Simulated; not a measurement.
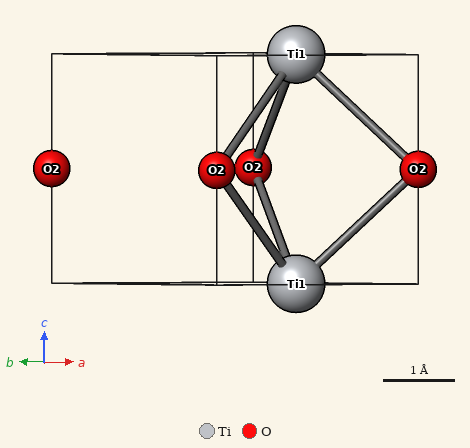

Figure 1. The input geometry of run 1 (ball-and-stick view of the cell of the calculation, seen at an oblique angle; atoms are numbered from 1 in the order of the input).

# TiO: one change and its effect

System: TiO (P-6m2, 2 atoms in the cell).
Method of run 1: Kohn-Sham DFT of a periodic cell, PBEsol0, built-in PAW, no spin polarisation.

The structure derives from an entry of the Crystallography Open Database. Text and figures count atoms from 1; the logs count them from 0 in places.

### Input file, run 1
```yaml
crystal:
  lattice:
    - [3.031, 0.0, 0.0]
    - [-1.5155, 2.6249229989, 0.0]
    - [0.0, 0.0, 3.2377]
  atoms:
    - { symbol: Ti, position: [0.6666666667, 0.3333333333, 0.0] }
    - { symbol: O, position: [0.0, 0.0, 0.5] }
hamiltonian:
  xc: { exchange: pbesol, correlation: pbesol, exx: { coeff: 0.25 } }
  pseudopotentials: { kind: paw }
kpoints:
  mp_grid: { grid: [5, 5, 4] }
scf:
  occupations: { method: fermi_dirac, width: 0.05 }
output:
  forces: true
  stress: true
  eigenvalues: true
```

Hardware: 1 × NVIDIA H100 80GB HBM3, 2 threads of AMD EPYC (Zen 3), 1656 GiB of memory available, shared host.

### Output, shortened to warnings, some set-up lines, iterations and results (run 1)
```
Warning: output.stress: scf.convergence.dr2_threshold = 1e-7 eV (the SCF's general default) is looser than the 2e-10 eV advised for a printed stress (1e-10 eV for each atom of the cell: 2). What an SCF threshold leaves in a stress goes as its square root, and in the free energy as the threshold itself, and one threshold admits the most on a small cell: of the crystals measured, under no hybrid …
Warning: output.stress: scf.exx.energy_threshold = 1e-6 eV is looser than the 2e-8 eV advised for a stress under a hybrid functional (1e-8 eV for each atom of the cell: 2). Every SCF of the exchange loop can meet its threshold on dr2 while the loop round them stops early: no threshold on dr2 bounds what that leaves in the stress. Set scf.exx.energy_threshold to 2e-8 eV or tighter. The threshold …
Basis set: ecut = 420 eV, 503 PW (Γ), exchange–correlation on 48×48×48 points (8 copies of the dense FFT grid, shifted against one another)
Symmetry: 12 space group operations
k-points: 15 of 100 (time reversal used)
Initial density: superposition of atomic densities (neutral atoms: chi_scale 0, normalization atom), corrected by the library's trained network
[...]
SCF iter   1: F=—  HF=-3036.189545 eV  |F-HF|=—  |Δ(HF+E_count)|=         —  Δρ=1.77e-2  dr2=6.09e-2  ethr=1.77e-3  ⟨swp⟩=4.5  Hψ=735  notcnv=0
SCF iter   2: F=—  HF=-3036.174429 eV  |F-HF|=—  |Δ(HF+E_count)|=   1.51e-2  Δρ=3.66e-3  dr2=1.73e-3  ethr=9.60e-6  ⟨swp⟩=2.3  Hψ=885  notcnv=0
SCF iter   3: F=—  HF=-3036.174151 eV  |F-HF|=—  |Δ(HF+E_count)|=   2.77e-4  Δρ=1.61e-3  dr2=3.16e-4  ethr=9.60e-6  ⟨swp⟩=3.8  Hψ=484  notcnv=0
SCF iter   4: F=—  HF=-3036.174215 eV  |F-HF|=—  |Δ(HF+E_count)|=   6.39e-5  Δρ=4.51e-4  dr2=3.14e-5  ethr=1.76e-6  ⟨swp⟩=2.1  Hψ=339  notcnv=0
SCF iter   5: F=—  HF=-3036.174220 eV  |F-HF|=—  |Δ(HF+E_count)|=   4.42e-6  Δρ=6.11e-5  dr2=5.01e-7  ethr=1.75e-7  ⟨swp⟩=3.3  Hψ=370  notcnv=0
[... 24 lines ...]
SCF iter  10: F=-3044.842914 eV  HF=-3044.842914 eV  |F-HF|=2.69e-9  |Δ(HF+E_count)|=   6.12e-8  Δρ=4.24e-6  dr2=4.80e-9  ethr=1.03e-11  ⟨swp⟩=4.9  Hψ=587  notcnv=0
SCF 4 converged in 10 iterations: F = -3044.842914 eV  dr2 = 4.80e-9
SCF iter   1: F=—  HF=-3044.842915 eV  |F-HF|=—  |Δ(HF+E_count)|=         —  Δρ=7.03e-6  dr2=1.19e-8  ethr=3.71e-9  ⟨swp⟩=3.0  Hψ=429  notcnv=0
SCF iter   2: F=-3044.842915 eV  HF=-3044.842915 eV  |F-HF|=5.70e-9  |Δ(HF+E_count)|=   7.97e-9  Δρ=6.09e-6  dr2=7.22e-9  ethr=4.56e-11  ⟨swp⟩=3.8  Hψ=426  notcnv=0
SCF 5 converged in 2 iterations: F = -3044.842915 eV  dr2 = 7.22e-9
  Residual-converged pass: ⟨swp⟩=3.0  Hψ=369  notcnv=0  max |occ|·‖R‖ = 2.2e-6 eV (tolerance 2.4e-6 eV)  dr2=7.29e-9  dr2_onsite=1.59e-9  max |Δocc| = 7.5e-14
hybrid outer 4: dexx = +1.655e-8 eV, tail = 1.77e-8 eV, Δε = 2.94e-4 eV (about 1.66e-4 eV left of the loop's levels), ΔF = 3.70e-17 eV/Å (tail 1.11e-3)
hybrid SCF converged: 4 outer / 21 inner (+8 warm-up), last move |dexx| = 1.65e-8 eV, tail = 1.77e-8 eV
Stability not checked: this state was not tested for a lower state beside it, because the functional holds exact exchange (a hybrid, or Hartree-Fock), whose exchange loop this test does not read (fock_operator; see scf.lower_state_search)
Free energy (F): -3044.842915 eV
Frozen-core exchange: fock
Harris-Foulkes:  -3044.842915 eV  (|F-HF|=5.70e-9)
Internal energy: -3044.842915 eV  (E = F + TS)
E sigma→0 (E₀):  -3044.842915 eV
Entropy (-TS):   -0.000001 eV (-0.000 meV/atom)
Fermi energy:    11.770954 eV
--- Per-component energies (eV) ---
  E_band       = -230.139885
  E_kinetic    = 438.373192
  E_local      = -1097.991071  (includes V_loc(G=0)·N_el)
  E_nonlocal   = 53.765778
  E_hartree    = 417.785748
  E_xc         = -129.801055
  E_vxc        = -164.270150  (∫ρ·V_xc dr)
  E_exx        = -65.322719  (= α·E_x^exact, valence–valence)
  E_paw        = -1153.420871  (= ΣΔE_a)
  E_vpaw       = -164.946053  (= ΣTr[D̂ρ^β])
  E_aug_tail   = 0.002419  (compensation charges beyond the density's cutoff)
  E_ewald      = -1508.170309
  E_core_change = -0.064026  (= ΣΔE_core)
  E_smearing   = -0.000001  (= −TS)
  E_closure    = -0.000001  (closes the sum)
  Σ components = -3044.842915   (vs F -3044.842915, Δ=-4.55e-13)
--- Forces (eV/Å), atoms counted from 1 ---
  atom   1  Ti     0.00000000     0.00000000     0.00000000
  atom   2  O      0.00000000    -0.00000000     0.00000000
  max |Σ_I F_I| component: 3.70e-17 eV/Å
--- Stress (GPa, compression-positive) ---
      -38.737374       0.000000       0.000000
        0.000000     -38.737374       0.000000
        0.000000       0.000000     -60.608082
  P = ⅓ Tr σ = -46.0276 GPa (-460.276 kbar)
```

The input of run 2 differs as follows (lines with − go, lines with + come):
```diff
-  xc: { exchange: pbesol, correlation: pbesol, exx: { coeff: 0.25 } }
+  xc: pbe0
```

What does this change do to the results?

The total energies belong to different methods, so their difference says nothing on which is more stable or more accurate. The gap on the mesh goes from 1.14 to 1.18 eV. The pressure goes from −46.03 to −42.06 GPa. The SCF takes 28 iterations against 29.

### Output, shortened to warnings, some set-up lines, iterations and results (run 2)
```
Warning: output.stress: scf.convergence.dr2_threshold = 1e-7 eV (the SCF's general default) is looser than the 2e-10 eV advised for a printed stress (1e-10 eV for each atom of the cell: 2). What an SCF threshold leaves in a stress goes as its square root, and in the free energy as the threshold itself, and one threshold admits the most on a small cell: of the crystals measured, under no hybrid …
Warning: output.stress: scf.exx.energy_threshold = 1e-6 eV is looser than the 2e-8 eV advised for a stress under a hybrid functional (1e-8 eV for each atom of the cell: 2). Every SCF of the exchange loop can meet its threshold on dr2 while the loop round them stops early: no threshold on dr2 bounds what that leaves in the stress. Set scf.exx.energy_threshold to 2e-8 eV or tighter. The threshold …
Basis set: ecut = 420 eV, 503 PW (Γ), exchange–correlation on 48×48×48 points (8 copies of the dense FFT grid, shifted against one another)
Symmetry: 12 space group operations
k-points: 15 of 100 (time reversal used)
Initial density: superposition of atomic densities (neutral atoms: chi_scale 0, normalization atom), corrected by the library's trained network
[...]
SCF iter   1: F=—  HF=-3068.593341 eV  |F-HF|=—  |Δ(HF+E_count)|=         —  Δρ=8.25e-3  dr2=1.20e-2  ethr=1.77e-3  ⟨swp⟩=4.4  Hψ=732  notcnv=0
SCF iter   2: F=—  HF=-3068.593068 eV  |F-HF|=—  |Δ(HF+E_count)|=   2.73e-4  Δρ=3.37e-3  dr2=1.70e-3  ethr=6.66e-5  ⟨swp⟩=3.7  Hψ=474  notcnv=0
SCF iter   3: F=—  HF=-3068.593521 eV  |F-HF|=—  |Δ(HF+E_count)|=   4.53e-4  Δρ=9.72e-4  dr2=1.29e-4  ethr=7.48e-7  ⟨swp⟩=3.1  Hψ=741  notcnv=0
SCF iter   4: F=—  HF=-3068.593546 eV  |F-HF|=—  |Δ(HF+E_count)|=   2.48e-5  Δρ=1.65e-4  dr2=3.47e-6  ethr=7.18e-7  ⟨swp⟩=4.0  Hψ=403  notcnv=0
SCF iter   5: F=—  HF=-3068.593549 eV  |F-HF|=—  |Δ(HF+E_count)|=   3.37e-6  Δρ=3.49e-5  dr2=1.52e-7  ethr=1.93e-8  ⟨swp⟩=3.6  Hψ=408  notcnv=0
[... 23 lines ...]
SCF iter  10: F=-3067.893474 eV  HF=-3067.893474 eV  |F-HF|=1.34e-9  |Δ(HF+E_count)|=   4.73e-8  Δρ=3.27e-6  dr2=2.11e-9  ethr=1.63e-11  ⟨swp⟩=4.5  Hψ=551  notcnv=0
SCF 4 converged in 10 iterations: F = -3067.893474 eV  dr2 = 2.11e-9
SCF iter   1: F=—  HF=-3067.893476 eV  |F-HF|=—  |Δ(HF+E_count)|=         —  Δρ=7.38e-6  dr2=1.18e-8  ethr=3.53e-9  ⟨swp⟩=3.0  Hψ=431  notcnv=0
SCF iter   2: F=-3067.893476 eV  HF=-3067.893476 eV  |F-HF|=5.10e-9  |Δ(HF+E_count)|=   1.10e-8  Δρ=6.56e-6  dr2=6.78e-9  ethr=3.51e-11  ⟨swp⟩=3.8  Hψ=425  notcnv=0
SCF 5 converged in 2 iterations: F = -3067.893476 eV  dr2 = 6.78e-9
  Residual-converged pass: ⟨swp⟩=2.9  Hψ=356  notcnv=0  max |occ|·‖R‖ = 2.3e-6 eV (tolerance 2.4e-6 eV)  dr2=6.80e-9  dr2_onsite=2.22e-9  max |Δocc| = 2.2e-14
hybrid outer 4: dexx = +2.242e-8 eV, tail = 1.81e-8 eV, Δε = 3.39e-4 eV (about 1.82e-4 eV left of the loop's levels), ΔF = 3.70e-17 eV/Å (tail 1.15e-3)
hybrid SCF converged: 4 outer / 21 inner (+7 warm-up), last move |dexx| = 2.24e-8 eV, tail = 1.81e-8 eV
Stability not checked: this state was not tested for a lower state beside it, because the functional holds exact exchange (a hybrid, or Hartree-Fock), whose exchange loop this test does not read (fock_operator; see scf.lower_state_search)
Free energy (F): -3067.893476 eV
Frozen-core exchange: fock
Harris-Foulkes:  -3067.893476 eV  (|F-HF|=5.10e-9)
Internal energy: -3067.893475 eV  (E = F + TS)
E sigma→0 (E₀):  -3067.893476 eV
Entropy (-TS):   -0.000001 eV (-0.000 meV/atom)
Fermi energy:    11.863533 eV
--- Per-component energies (eV) ---
  E_band       = -229.196929
  E_kinetic    = 439.346342
  E_local      = -1098.063205  (includes V_loc(G=0)·N_el)
  E_nonlocal   = 51.912779
  E_hartree    = 419.342544
  E_xc         = -131.020508
  E_vxc        = -165.125150  (∫ρ·V_xc dr)
  E_exx        = -65.428191  (= α·E_x^exact, valence–valence)
  E_paw        = -1175.622524  (= ΣΔE_a)
  E_vpaw       = -165.098705  (= ΣTr[D̂ρ^β])
  E_aug_tail   = 0.002430  (compensation charges beyond the density's cutoff)
  E_ewald      = -1508.170309
  E_core_change = -0.192834  (= ΣΔE_core)
  E_smearing   = -0.000001  (= −TS)
  E_closure    = -0.000001  (closes the sum)
  Σ components = -3067.893476   (vs F -3067.893476, Δ=0.00e0)
--- Forces (eV/Å), atoms counted from 1 ---
  atom   1  Ti     0.00000000     0.00000000     0.00000000
  atom   2  O      0.00000000    -0.00000000     0.00000000
  max |Σ_I F_I| component: 4.63e-17 eV/Å
--- Stress (GPa, compression-positive) ---
      -34.970606       0.000000       0.000000
        0.000000     -34.970606       0.000000
        0.000000       0.000000     -56.237504
  P = ⅓ Tr σ = -42.0596 GPa (-420.596 kbar)
```

### The two runs side by side

| quantity | run 1 | run 2 |
| --- | --- | --- |
| outcome | converged | converged |
| free energy per atom (eV) | −1522.4215 | −1533.9467 |
| gap on the mesh (eV) | 1.14 | 1.18 |
| pressure (GPa) | −46.03 | −42.06 |
| largest force (eV/Å) | 0.000 | 0.000 |
| SCF iterations | 29 | 28 |
| irreducible k-points | 15 | 15 |
| plane waves at Γ | 503 | 503 |
| wall time (shared host) | 16 s | 15 s |

For both runs: Warnings: the exchange loop's threshold is looser than advised for the stress; the SCF threshold is looser than advised for the printed stress. For run 1: The cell is under a tension of 46 GPa at this level, so it is not at its volume of zero pressure. For run 2: The cell is under a tension of 42 GPa at this level, so it is not at its volume of zero pressure.
